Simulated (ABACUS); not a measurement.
# A series of single points on SnSb

System: SnSb (Fm-3m, 2 atoms in the cell).
Method: Kohn-Sham DFT of a periodic cell, PBE, PseudoDojo NC SR 0.4.1 PBE standard, no spin polarisation (ABACUS 3.10.1).

The 7 runs differ only in the geometry, by an even scaling of the cell at fixed fractional positions. The structure derives from an entry of the Crystallography Open Database.

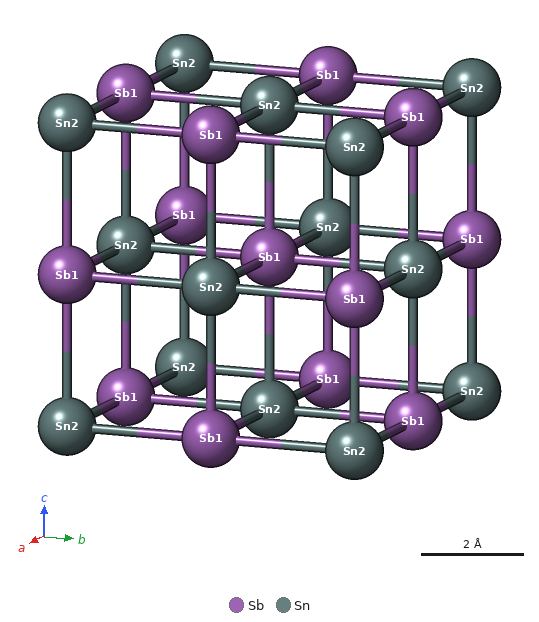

Figure 1. The structure of run 4 (ball-and-stick view of the cell 4 times as large as that of the calculation, set on its symmetry axes, seen slightly off an axis; atoms are numbered from 1 in the order of the input).

**Input file of run 4**
```
INPUT_PARAMETERS
suffix              SnSb
calculation         scf
basis_type          lcao
pseudo_dir          ./
orbital_dir         ./
symmetry            1
dft_functional      pbe
ecutwfc             100
pseudo_rcut         10
nspin               1
nbands              19
ks_solver           genelpa
smearing_method     fd
smearing_sigma      0.00367493
scf_thr             1e-07
scf_nmax            100
mixing_type         broyden
mixing_beta         0.7
cal_force           1
cal_stress          1
out_mul             1
out_chg             1
out_pot             2
out_elf             1
```

**File STRU of run 4**
```
ATOMIC_SPECIES
Sb 121.7600 Sb.upf
Sn 118.7100 Sn.upf

NUMERICAL_ORBITAL
Sb_confined-atom_8au_2s2p2d.orb
Sn_confined-atom_8au_2s2p2d.orb

LATTICE_CONSTANT
1.8897261246

LATTICE_VECTORS
0.0000000000 3.0650000000 3.0650000000
3.0650000000 0.0000000000 3.0650000000
3.0650000000 3.0650000000 0.0000000000

ATOMIC_POSITIONS
Direct

Sb
0.0
1
0.5000000000 0.5000000000 0.5000000000 1 1 1

Sn
0.0
1
0.0000000000 0.0000000000 0.0000000000 1 1 1
```

**File KPT of run 4**
```
K_POINTS
0
Gamma
8 8 8 0 0 0
```

Command:
```bash
OMP_NUM_THREADS=1 mpirun -np 4 abacus > log
```

Run 3 differs from it as follows:
```diff
-out_chg             1
-out_pot             2
-out_elf             1
-0.0000000000 3.0650000000 3.0650000000
-3.0650000000 0.0000000000 3.0650000000
-3.0650000000 3.0650000000 0.0000000000
+0.0000000000 3.0444289104 3.0444289104
+3.0444289104 0.0000000000 3.0444289104
+3.0444289104 3.0444289104 0.0000000000
```

**Results, with one run withheld**

```csv
run,volume per atom (Å³),"free energy per atom, from the lowest run given (meV)",pressure (GPa)
1,27.066,55.97,6.74
2,27.642,34.81,5.09
3,28.217,?,?
4,28.793,8.53,2.33
5,29.369,2.28,1.18
6,29.945,0.00,0.15
7,30.521,0.98,−0.76
```

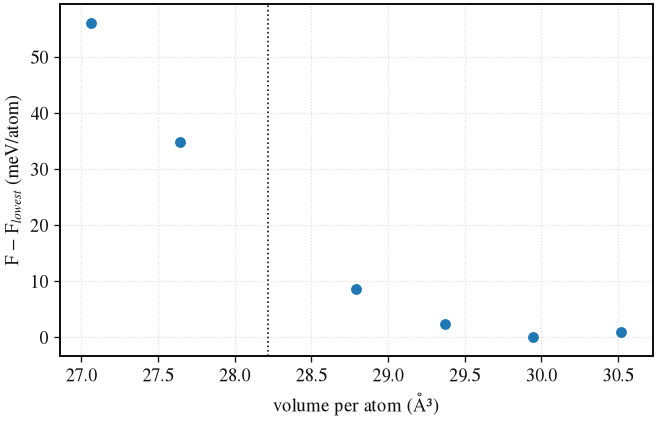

Figure 2. Free energy per atom of the runs given; the dotted line marks run 3.

What should run 3 give?

A cubic polynomial in V^(−2/3) (the Birch–Murnaghan form), fitted to the 6 runs given, misses them by at most 0.06 meV per atom. With x = V^(−2/3) − 0.10632 Å⁻², it reads F = 7.8162 + 5625 x + 1.0161e+06 x² + 6.4895e+06 x³ (meV per atom). At run 3 it gives 19.20 meV per atom, and the run itself gives 19.28. The slope of the fit gives a pressure −dF/dV of 3.62 GPa there, and the run prints 3.62 GPa. The fit has its minimum at 30.043 Å³ per atom, where V d²F/dV² gives 48.8 GPa: the bulk modulus at this level, since symmetry fixes the shape and the positions.

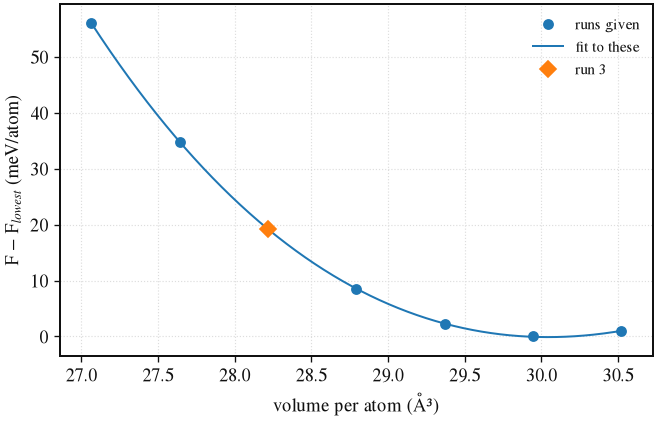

Figure 3. The fit and the withheld run.

**Some lines of the output (run 3)**
```
[...]
                             Volume (A^3) = 56.4348
 E_Fermi        0.7875737694         10.7154908591
 E_Fermi        0.7894577672         10.7411239638
 E_Fermi        0.7886464287         10.7300851372
 E_Fermi        0.7892471842         10.7382588357
 E_Fermi        0.7892682355         10.7385452527
 E_Fermi        0.7892997361         10.7389738403
 E_Fermi        0.7893023321         10.7390091618
 E_KS(sigma->0) -339.5083484166      -4619.2480570354
 E_Fermi        0.7893021988         10.7390073482
 final etot is -4619.2503025 eV
 EFERMI = 10.739007348 eV
 TOTAL-PRESSURE: 36.240987 KBAR
 !FINAL_ETOT_IS -4619.2503024518355232 eV
```

Notes: Points of doubt noted for this run: home made orbitals.

Wall-clock times with 2 atoms in the input: PBE equation of state (6 runs), 5.4 to 6.4 s each; PBE single point, 6.9 s. They ran on 4 MPI ranks of Intel Xeon at 2.6 GHz (Ice Lake). Each time covers all that its run computed. The hosts were shared, so the times are rough.
